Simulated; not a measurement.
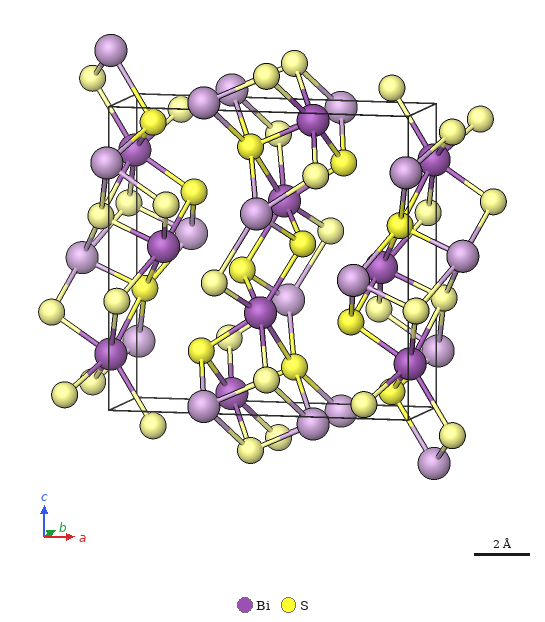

Figure 1. The structure as given in the input (ball-and-stick view of the cell of the calculation, seen slightly off an axis; neighbours outside the cell are drawn fainter).

# Geometry relaxation, with input and output: Bi2S3 (part 1 of 3)

Bi2S3 (20 atoms in the cell), computed with DFT, PBE, plane-wave PAW, default files, scalar-relativistic, no spin polarisation.

The structure derives from an entry of the Crystallography Open Database. It belongs to a series of runs on one base structure; here: ions relaxed at fixed cell.

### Log
```
Warning: output.stress: scf.convergence.dr2_threshold = 1e-7 eV (the SCF's general default) is looser than the 2e-9 eV advised for a printed stress (1e-10 eV for each atom of the cell: 20). What an SCF threshold leaves in a stress goes as its square root, and in the free energy as the threshold itself, and one threshold admits the most on a small cell: of the crystals measured, under no hybrid functional and no lock of the moments, on runs that ended without the residual-converged pass, on stresses that held no estimate of that error, the worst erred by over 100 MPa in a component at 1e-7 eV an atom and by under 5 at 1e-10. Every solve of this run answers to scf.convergence.dr2_threshold, and the tensor of one is reported: a single SCF on the reported geometry and on this run's grids (its basis.xc_grid and basis.ecutrho_ratio typed), with scf.convergence.dr2_threshold at 2e-9 eV or tighter, prints it and tightens no other solve. Else set scf.convergence.dr2_threshold to 2e-9 eV or tighter. The threshold is an SCF's pass mark: one that does not reach it within its budget of iterations ends unconverged, or closes short of it on a stop that the run arms, and scf.convergence.dr2_threshold's page says what that costs each kind of run
Bi: output.efg is read without spin–orbit coupling, which moves field gradients at and beside such atoms by some per cent and up to a factor of two; PAW files take it under magnetization.noncollinear and magnetization.spin_orbit
Engine: dft, aarch64-unknown-linux-gnu
Pseudopotentials: kind: paw
Pseudopotential: Bi, paw, valence charge 15, recommended cutoff 420 eV (normal), Bi.paw
Pseudopotential: S, paw, valence charge 6, recommended cutoff 420 eV (normal), S.paw
Functional definition: PBE
  parameter kappa = 0.804
  parameter beta = 0.06672455060314922
  exchange = pbe_x(kappa = kappa, mu = beta*pi^2/3)
  correlation = pbe_c(beta = beta)
Crystal: 20 atoms, lattice volume = 502.280 Å³
Basis set: ecut = 420 eV, 9841 PW (Γ), exchange–correlation on 160×54×150 points (8 copies of the dense FFT grid, shifted against one another)
Bands: 116, of which v1, the nominal top of the filled ones, is band 96 counted from 1 (95 counted from 0)
Symmetry: 8 space group operations
Space group: Pnma (ITA 62), of the structure as read, at distance tolerance 7.9e-5 Å
k-points: 16 of 63
Non-local potential: Bi, projectors of the file, l = 0: 2, l = 1: 2, l = 2: 2, l = 3: 2
Non-local potential: S, projectors of the file, l = 0: 2, l = 1: 2, l = 2: 2
PAW form: soft (Blöchl's): semilocal exchange-correlation on the pseudo side does not see the compensation charge
PAW one-centre angular grid: Bi, 590 points (default); XC on 64 Gauss nodes
PAW one-centre angular grid: S, 110 points (default); XC on 64 Gauss nodes
Initial density: superposition of atomic densities (neutral atoms: chi_scale 0, normalization atom), corrected by the library's trained network
Initial wavefunctions: pseudopotential atomic-orbital guess
Functional: x = pbe(κ = 0.804, μ = 0.2195149727645171), c = pbe(β = 0.06672455060314922)
SCF iter   1: F=—  HF=-110004.164307 eV  |F-HF|=—  |Δ(HF+E_count)|=         —  Δρ=1.26e-3  dr2=7.51e-3  ethr=1.77e-3  ⟨swp⟩=6.0  Hψ=7305  notcnv=0  defer=8
preconditioner: auto → Resta (q_TF=auto, 2.324 Å⁻¹)  ε∞=3.1  [insulator: Δε(μ)=1.436 eV  Ē_g=15.790 eV  σ=0.020 eV  W_gap=1.00  n_scr=114 (ndim 8)  ℏωp=23.0 eV  f_vac=0.012  D(μ)=0.00/eV (n_scr^D=0)  ε∞_Penn≈3.1]
SCF iter   2: F=—  HF=-110004.159916 eV  |F-HF|=—  |Δ(HF+E_count)|=   4.39e-3  Δρ=6.77e-4  dr2=1.33e-3  ethr=3.91e-6  ⟨swp⟩=2.0  Hψ=3767  notcnv=0  defer=197
SCF iter   3: F=—  HF=-110004.161291 eV  |F-HF|=—  |Δ(HF+E_count)|=   1.38e-3  Δρ=3.36e-4  dr2=3.35e-4  ethr=6.95e-7  ⟨swp⟩=3.0  Hψ=3356  notcnv=0  defer=197
SCF iter   4: F=—  HF=-110004.161976 eV  |F-HF|=—  |Δ(HF+E_count)|=   6.84e-4  Δρ=6.86e-5  dr2=2.52e-5  ethr=1.75e-7  ⟨swp⟩=2.0  Hψ=2530  notcnv=0  defer=197
iter 5 did not close the SCF: its close was put off for the readings that it lacked (scf_convergence_deferred on its scf_iter line)
SCF iter   5: F=-110004.161991 eV  HF=-110004.161989 eV  |F-HF|=1.59e-6  |Δ(HF+E_count)|=   1.32e-5  Δρ=2.42e-5  dr2=6.93e-6  ethr=1.31e-8  ⟨swp⟩=2.0  Hψ=3170  notcnv=0  defer=197
SCF iter   6: F=-110004.161994 eV  HF=-110004.161994 eV  |F-HF|=2.64e-7  |Δ(HF+E_count)|=   4.93e-6  Δρ=9.36e-6  dr2=9.28e-7  ethr=3.61e-9  ⟨swp⟩=2.0  Hψ=5887  notcnv=0
SCF 1 converged in 6 iterations: F = -110004.161994 eV  dr2 = 9.28e-7
  greatest PAW one-centre occupation: 0.990 electrons in one spin orbital (limit 2), on the Bi atom at site 7 (counted from 0), in its partial waves of l = 2
relax step   1: F+E_penalty+E_count = -110004.16199426 eV  Δ(F+E_penalty+E_count) = +0.000e0 eV  max|allowed force component| = 2.376e-1 eV/Å  Δτ_max = 0.0000 Å  (6 SCF iters, dr2 threshold 1.00e-5 eV, accepted)
Initial density: handed on by an earlier stage of this run
Initial wavefunctions: those handed on with the density
iter 1 solved again at ethr=1.61e-5 eV; its pass at ethr=3.10e-3 eV (dr2=3.09e-2 eV) is discarded
SCF iter   1: F=—  HF=-110004.200204 eV  |F-HF|=—  |Δ(HF+E_count)|=         —  Δρ=2.80e-3  dr2=3.09e-2  ethr=1.61e-5  ⟨swp⟩=2.0  Hψ=6565  notcnv=0  defer=225
preconditioner: auto → Resta (q_TF=auto, 2.324 Å⁻¹)  ε∞=3.1  [insulator: Δε(μ)=1.366 eV  Ē_g=15.743 eV  σ=0.020 eV  W_gap=1.00  n_scr=114 (ndim 8)  ℏωp=23.0 eV  f_vac=0.012  D(μ)=0.00/eV (n_scr^D=0)  ε∞_Penn≈3.1]
SCF iter   2: F=—  HF=-110004.196567 eV  |F-HF|=—  |Δ(HF+E_count)|=   3.64e-3  Δρ=1.54e-3  dr2=7.34e-3  ethr=1.61e-5  ⟨swp⟩=2.0  Hψ=2137  notcnv=0  defer=225
SCF iter   3: F=—  HF=-110004.196692 eV  |F-HF|=—  |Δ(HF+E_count)|=   1.25e-4  Δρ=4.32e-4  dr2=2.38e-3  ethr=3.82e-6  ⟨swp⟩=2.1  Hψ=2379  notcnv=0  defer=225
SCF iter   4: F=—  HF=-110004.195963 eV  |F-HF|=—  |Δ(HF+E_count)|=   7.29e-4  Δρ=1.09e-4  dr2=7.48e-5  ethr=1.24e-6  ⟨swp⟩=2.0  Hψ=2236  notcnv=0  defer=225
SCF iter   5: F=—  HF=-110004.195983 eV  |F-HF|=—  |Δ(HF+E_count)|=   1.96e-5  Δρ=4.06e-5  dr2=8.54e-6  ethr=3.90e-8  ⟨swp⟩=2.3  Hψ=3016  notcnv=0  defer=225
SCF iter   6: F=-110004.195988 eV  HF=-110004.195988 eV  |F-HF|=1.26e-7  |Δ(HF+E_count)|=   5.02e-6  Δρ=1.27e-5  dr2=1.24e-6  ethr=1.84e-9  ⟨swp⟩=4.1  Hψ=6121  notcnv=0
SCF 2 converged in 6 iterations: F = -110004.195988 eV  dr2 = 1.24e-6
relax step   2: F+E_penalty+E_count = -110004.19598761 eV  Δ(F+E_penalty+E_count) = -3.399e-2 eV  max|allowed force component| = 1.247e-1 eV/Å  Δτ_max = 0.0667 Å  (6 SCF iters, dr2 threshold 3.53e-6 eV, accepted)
SCF iter   1: F=—  HF=-110004.213274 eV  |F-HF|=—  |Δ(HF+E_count)|=         —  Δρ=1.29e-3  dr2=7.79e-3  ethr=3.90e-5  ⟨swp⟩=6.4  Hψ=5012  notcnv=0  defer=220
preconditioner: auto → Resta (q_TF=auto, 2.324 Å⁻¹)  ε∞=3.1  [insulator: Δε(μ)=1.368 eV  Ē_g=15.745 eV  σ=0.020 eV  W_gap=1.00  n_scr=114 (ndim 8)  ℏωp=23.0 eV  f_vac=0.012  D(μ)=0.00/eV (n_scr^D=0)  ε∞_Penn≈3.1]
SCF iter   2: F=—  HF=-110004.212050 eV  |F-HF|=—  |Δ(HF+E_count)|=   1.22e-3  Δρ=7.37e-4  dr2=1.96e-3  ethr=4.06e-6  ⟨swp⟩=1.1  Hψ=2146  notcnv=0  defer=220
SCF iter   3: F=—  HF=-110004.211937 eV  |F-HF|=—  |Δ(HF+E_count)|=   1.13e-4  Δρ=1.91e-4  dr2=6.90e-4  ethr=1.02e-6  ⟨swp⟩=2.2  Hψ=2629  notcnv=0  defer=220
SCF iter   4: F=—  HF=-110004.211661 eV  |F-HF|=—  |Δ(HF+E_count)|=   2.76e-4  Δρ=5.59e-5  dr2=1.53e-5  ethr=3.59e-7  ⟨swp⟩=2.0  Hψ=2166  notcnv=0  defer=220
SCF iter   5: F=—  HF=-110004.211669 eV  |F-HF|=—  |Δ(HF+E_count)|=   7.98e-6  Δρ=1.70e-5  dr2=1.51e-6  ethr=7.96e-9  ⟨swp⟩=2.0  Hψ=2406  notcnv=0  defer=220
SCF iter   6: F=-110004.211670 eV  HF=-110004.211670 eV  |F-HF|=1.39e-7  |Δ(HF+E_count)|=   1.25e-6  Δρ=5.99e-6  dr2=3.37e-7  ethr=5.06e-10  ⟨swp⟩=4.1  Hψ=6179  notcnv=0
SCF 3 converged in 6 iterations: F = -110004.211670 eV  dr2 = 3.37e-7
relax step   3: F+E_penalty+E_count = -110004.21167006 eV  Δ(F+E_penalty+E_count) = -1.568e-2 eV  max|allowed force component| = 5.051e-2 eV/Å  Δτ_max = 0.0421 Å  (6 SCF iters, dr2 threshold 9.71e-7 eV, accepted)
SCF iter   1: F=—  HF=-110004.215005 eV  |F-HF|=—  |Δ(HF+E_count)|=         —  Δρ=6.51e-4  dr2=1.97e-3  ethr=9.62e-6  ⟨swp⟩=4.4  Hψ=4438  notcnv=0  defer=219
preconditioner: auto → Resta (q_TF=auto, 2.324 Å⁻¹)  ε∞=3.1  [insulator: Δε(μ)=1.364 eV  Ē_g=15.752 eV  σ=0.020 eV  W_gap=1.00  n_scr=114 (ndim 8)  ℏωp=23.0 eV  f_vac=0.012  D(μ)=0.00/eV (n_scr^D=0)  ε∞_Penn≈3.1]
SCF iter   2: F=—  HF=-110004.214764 eV  |F-HF|=—  |Δ(HF+E_count)|=   2.41e-4  Δρ=3.69e-4  dr2=4.81e-4  ethr=1.02e-6  ⟨swp⟩=1.0  Hψ=2144  notcnv=0  defer=219
SCF iter   3: F=—  HF=-110004.214773 eV  |F-HF|=—  |Δ(HF+E_count)|=   9.48e-6  Δρ=9.89e-5  dr2=1.35e-4  ethr=2.51e-7  ⟨swp⟩=2.0  Hψ=2196  notcnv=0  defer=219
SCF iter   4: F=—  HF=-110004.214624 eV  |F-HF|=—  |Δ(HF+E_count)|=   1.50e-4  Δρ=2.80e-5  dr2=5.29e-6  ethr=7.04e-8  ⟨swp⟩=2.0  Hψ=2185  notcnv=0  defer=219
SCF iter   5: F=—  HF=-110004.214625 eV  |F-HF|=—  |Δ(HF+E_count)|=   1.71e-6  Δρ=1.03e-5  dr2=6.63e-7  ethr=2.75e-9  ⟨swp⟩=2.0  Hψ=2401  notcnv=0  defer=219
SCF iter   6: F=-110004.214626 eV  HF=-110004.214626 eV  |F-HF|=3.18e-8  |Δ(HF+E_count)|=   3.82e-7  Δρ=3.84e-6  dr2=1.21e-7  ethr=2.18e-10  ⟨swp⟩=4.0  Hψ=5910  notcnv=0
SCF 4 converged in 6 iterations: F = -110004.214626 eV  dr2 = 1.21e-7
relax step   4: F+E_penalty+E_count = -110004.21462587 eV  Δ(F+E_penalty+E_count) = -2.956e-3 eV  max|allowed force component| = 2.216e-2 eV/Å  Δτ_max = 0.0157 Å  (6 SCF iters, dr2 threshold 4.19e-7 eV, accepted)
SCF iter   1: F=—  HF=-110004.215257 eV  |F-HF|=—  |Δ(HF+E_count)|=         —  Δρ=4.14e-4  dr2=6.94e-4  ethr=4.04e-6  ⟨swp⟩=4.2  Hψ=4829  notcnv=0  defer=219
preconditioner: auto → Resta (q_TF=auto, 2.324 Å⁻¹)  ε∞=3.1  [insulator: Δε(μ)=1.332 eV  Ē_g=15.747 eV  σ=0.020 eV  W_gap=1.00  n_scr=114 (ndim 8)  ℏωp=23.0 eV  f_vac=0.011  D(μ)=0.00/eV (n_scr^D=0)  ε∞_Penn≈3.1]
SCF iter   2: F=—  HF=-110004.215224 eV  |F-HF|=—  |Δ(HF+E_count)|=   3.34e-5  Δρ=2.21e-4  dr2=1.42e-4  ethr=3.61e-7  ⟨swp⟩=1.8  Hψ=3111  notcnv=0  defer=219
SCF iter   3: F=—  HF=-110004.215249 eV  |F-HF|=—  |Δ(HF+E_count)|=   2.55e-5  Δρ=7.06e-5  dr2=4.26e-5  ethr=7.40e-8  ⟨swp⟩=2.4  Hψ=2566  notcnv=0  defer=219
SCF iter   4: F=—  HF=-110004.215087 eV  |F-HF|=—  |Δ(HF+E_count)|=   1.63e-4  Δρ=2.06e-5  dr2=3.18e-6  ethr=2.22e-8  ⟨swp⟩=2.0  Hψ=2181  notcnv=0  defer=219
SCF iter   5: F=—  HF=-110004.215088 eV  |F-HF|=—  |Δ(HF+E_count)|=   1.08e-6  Δρ=6.22e-6  dr2=2.22e-7  ethr=1.66e-9  ⟨swp⟩=2.0  Hψ=2293  notcnv=0  defer=219
SCF iter   6: F=-110004.215088 eV  HF=-110004.215088 eV  |F-HF|=1.61e-8  |Δ(HF+E_count)|=   3.12e-7  Δρ=1.44e-6  dr2=2.08e-8  ethr=5.21e-11  ⟨swp⟩=4.1  Hψ=6352  notcnv=0
SCF 5 converged in 6 iterations: F = -110004.215088 eV  dr2 = 2.08e-8
  greatest PAW one-centre occupation: 0.990 electrons in one spin orbital (limit 2), on the Bi atom at site 6 (counted from 0), in its partial waves of l = 2
relax step   5: F+E_penalty+E_count = -110004.21508834 eV  Δ(F+E_penalty+E_count) = -4.625e-4 eV  max|allowed force component| = 1.875e-2 eV/Å  Δτ_max = 0.0142 Å  (6 SCF iters, accepted)
```

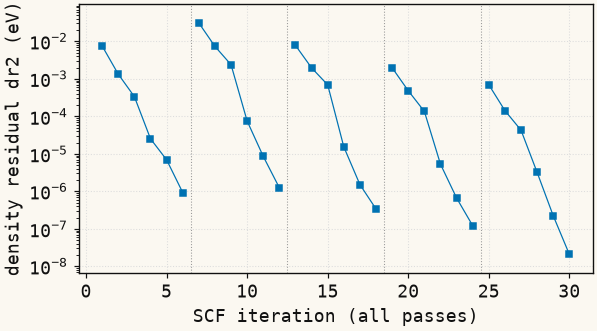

Figure 2. Convergence of the self-consistent field: density residual dr2 against the SCF iteration. The dotted lines part the SCF passes of the relaxation: geometry steps, rejected trials and re-solves on a re-selected basis. The 5 passes take 6 iterations each, 30 in all.

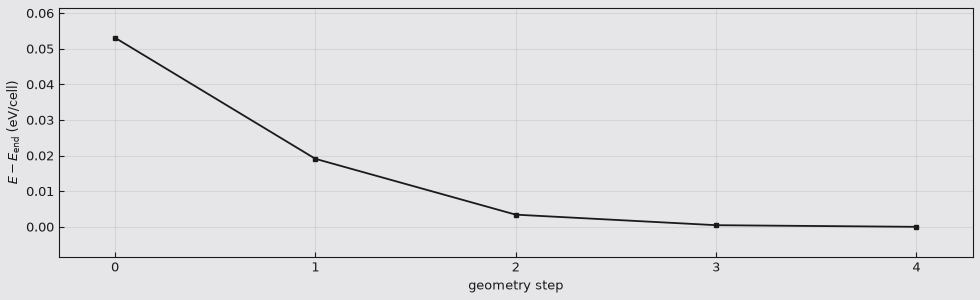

Figure 3. Progress of the relaxation, step by step (the first geometry is step 0 here and step 1 in the log).

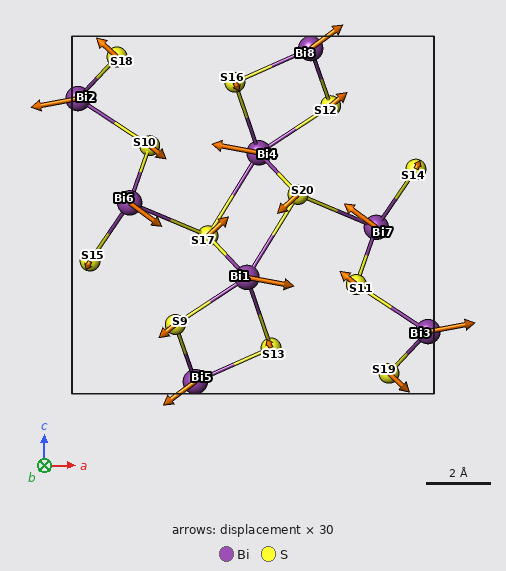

Figure 4. The starting structure with the displacements as orange arrows, magnified 30 times (ball-and-stick view of the cell of the calculation, along the b axis). The largest moves, 0.051 Å, are those of Bi1, Bi2, Bi3 and Bi4. By element the largest moves are Bi 0.051 Å, S 0.030 Å. The cell stays as it was. Among the contacts that change: Bi1–S9 2.681 → 2.740 Å, Bi1–S20 3.044 → 2.997 Å, Bi5–S13 2.592 → 2.633 Å, Bi1–S17 2.669 → 2.697 Å. The space group stays Pnma (No. 62). Over 4 geometry steps the energy falls by 53.1 meV per cell of the calculation. The largest force component goes from 0.24 to 0.019 eV/Å. (Atoms are counted from 1 in the order of the input.)

```
NSCF: frozen V_eff on 16 k-points
the band table was solved once a step of the walk had ended and its energy, with any forces and stress, was formed, with the checks that follow a solve (8798 applications of the Hamiltonian). They found nothing against the state; the energy, forces and stress were not computed again (output.eigenvalues in the input reference)
SCF converged after 6 iterations
Free energy (F): -110004.215088 eV
Harris-Foulkes:  -110004.215088 eV  (|F-HF|=1.61e-8)
Internal energy: -110004.215088 eV  (E = F + TS)
E sigma→0 (E₀):  -110004.215088 eV
Fermi energy:    8.419335 eV
--- Per-component energies (eV) ---
  E_band       = -906.976272
  E_kinetic    = 3683.519555
  E_local      = -14251.135540  (includes V_loc(G=0)·N_el)
  E_nonlocal   = 4843.458789
  E_hartree    = 4685.876169
  E_xc         = -2379.511816
  E_vxc        = -2206.353808  (∫ρ·V_xc dr)
  E_paw        = -92506.578747  (= ΣΔE_a)
  E_vpaw       = -2348.211360  (= ΣTr[D̂ρ^β])
  E_aug_tail   = -0.003385  (compensation charges beyond the density's cutoff)
  E_ewald      = -14079.840113
  E_smearing   = -0.000000  (= −TS)
  E_closure    = -0.000000  (closes the sum)
  Σ components = -110004.215088   (vs F -110004.215088, Δ=0.00e0)
--- Forces (eV/Å), atoms counted from 1 ---
  atom   1  Bi    -0.00310170    -0.00000000    -0.00967756
  atom   2  Bi     0.00310170     0.00000000    -0.00967756
  atom   3  Bi    -0.00310170    -0.00000000     0.00967756
  atom   4  Bi     0.00310170    -0.00000000     0.00967756
  atom   5  Bi     0.00787956    -0.00000000    -0.01296545
  atom   6  Bi    -0.00787956    -0.00000000    -0.01296545
  atom   7  Bi     0.00787956     0.00000000     0.01296545
  atom   8  Bi    -0.00787956     0.00000000     0.01296545
  atom   9  S     -0.00125646    -0.00000000     0.01875429
  atom  10  S      0.00125646    -0.00000000     0.01875429
  atom  11  S     -0.00125646     0.00000000    -0.01875429
  atom  12  S      0.00125646     0.00000000    -0.01875429
  atom  13  S      0.00105160    -0.00000000     0.01150102
  atom  14  S     -0.00105160    -0.00000000     0.01150102
  atom  15  S      0.00105160     0.00000000    -0.01150102
  atom  16  S     -0.00105160     0.00000000    -0.01150102
  atom  17  S     -0.00282306    -0.00000000    -0.00121594
  atom  18  S      0.00282306     0.00000000    -0.00121594
  atom  19  S     -0.00282306    -0.00000000     0.00121594
  atom  20  S      0.00282306     0.00000000     0.00121594
  max |Σ_I F_I| component: 7.21e-18 eV/Å
--- Stress (GPa, compression-positive) ---
        1.488068      -0.000000      -0.000000
       -0.000000       1.838814       0.000000
       -0.000000       0.000000       1.013023
  P = ⅓ Tr σ = 1.4466 GPa (14.466 kbar)
--- PAW observables at the nuclei: V_zz in 10²¹ V/m², potentials from the cell's mean, atoms counted from 1 ---
  atom   1  Bi V_zz =    +7.180061   η = 0.8943   by run symmetry: allowed   C_q = -89.5844 MHz
            electrostatic potential = -17827.765983 V   contact ρ = 17906702.083370 e/Å³
  atom   2  Bi V_zz =    +7.180061   η = 0.8943   by run symmetry: allowed   C_q = -89.5844 MHz
            electrostatic potential = -17827.765983 V   contact ρ = 17906702.083370 e/Å³
  atom   3  Bi V_zz =    +7.180061   η = 0.8943   by run symmetry: allowed   C_q = -89.5844 MHz
            electrostatic potential = -17827.765983 V   contact ρ = 17906702.083370 e/Å³
  atom   4  Bi V_zz =    +7.180061   η = 0.8943   by run symmetry: allowed   C_q = -89.5844 MHz
            electrostatic potential = -17827.765983 V   contact ρ = 17906702.083370 e/Å³
  atom   5  Bi V_zz =   -18.537260   η = 0.0939   by run symmetry: allowed   C_q = +231.2861 MHz
            electrostatic potential = -17827.790110 V   contact ρ = 17906675.435768 e/Å³
  atom   6  Bi V_zz =   -18.537260   η = 0.0939   by run symmetry: allowed   C_q = +231.2861 MHz
            electrostatic potential = -17827.790110 V   contact ρ = 17906675.435768 e/Å³
  atom   7  Bi V_zz =   -18.537260   η = 0.0939   by run symmetry: allowed   C_q = +231.2861 MHz
            electrostatic potential = -17827.790110 V   contact ρ = 17906675.435768 e/Å³
  atom   8  Bi V_zz =   -18.537260   η = 0.0939   by run symmetry: allowed   C_q = +231.2861 MHz
            electrostatic potential = -17827.790110 V   contact ρ = 17906675.435768 e/Å³
  atom   9  S  V_zz =    -2.522696   η = 0.3341   by run symmetry: allowed   C_q = +4.2333 MHz
            electrostatic potential = -1636.002483 V   contact ρ = 19771.370397 e/Å³
  atom  10  S  V_zz =    -2.522696   η = 0.3341   by run symmetry: allowed   C_q = +4.2333 MHz
            electrostatic potential = -1636.002483 V   contact ρ = 19771.370397 e/Å³
  atom  11  S  V_zz =    -2.522696   η = 0.3341   by run symmetry: allowed   C_q = +4.2333 MHz
            electrostatic potential = -1636.002483 V   contact ρ = 19771.370397 e/Å³
  atom  12  S  V_zz =    -2.522696   η = 0.3341   by run symmetry: allowed   C_q = +4.2333 MHz
            electrostatic potential = -1636.002483 V   contact ρ = 19771.370397 e/Å³
  atom  13  S  V_zz =    -4.115070   η = 0.9618   by run symmetry: allowed   C_q = +6.9054 MHz
            electrostatic potential = -1635.971505 V   contact ρ = 19770.692292 e/Å³
  atom  14  S  V_zz =    -4.115070   η = 0.9618   by run symmetry: allowed   C_q = +6.9054 MHz
            electrostatic potential = -1635.971505 V   contact ρ = 19770.692292 e/Å³
  atom  15  S  V_zz =    -4.115070   η = 0.9618   by run symmetry: allowed   C_q = +6.9054 MHz
            electrostatic potential = -1635.971505 V   contact ρ = 19770.692292 e/Å³
  atom  16  S  V_zz =    -4.115070   η = 0.9618   by run symmetry: allowed   C_q = +6.9054 MHz
            electrostatic potential = -1635.971505 V   contact ρ = 19770.692292 e/Å³
  atom  17  S  V_zz =    -8.710344   η = 0.1077   by run symmetry: allowed   C_q = +14.6167 MHz
            electrostatic potential = -1636.085018 V   contact ρ = 19770.887152 e/Å³
  atom  18  S  V_zz =    -8.710344   η = 0.1077   by run symmetry: allowed   C_q = +14.6167 MHz
            electrostatic potential = -1636.085018 V   contact ρ = 19770.887152 e/Å³
  atom  19  S  V_zz =    -8.710344   η = 0.1077   by run symmetry: allowed   C_q = +14.6167 MHz
            electrostatic potential = -1636.085018 V   contact ρ = 19770.887152 e/Å³
  atom  20  S  V_zz =    -8.710344   η = 0.1077   by run symmetry: allowed   C_q = +14.6167 MHz
            electrostatic potential = -1636.085018 V   contact ρ = 19770.887152 e/Å³
--- Band table (eV; the first three rows and the last of 16) ---
```

Run time: the run behind this (20 atoms in its input) took 4.5 min (wall time) on 2 threads of Arm Neoverse N1, with a peak memory of 1.4 GiB. Command: `dft run input.yaml --threads 2 --pin off --max-ram 5120MiB --backend cpu --events-out ev --progress --plain --runs-dir out`. The host was shared, and the program was a development build.
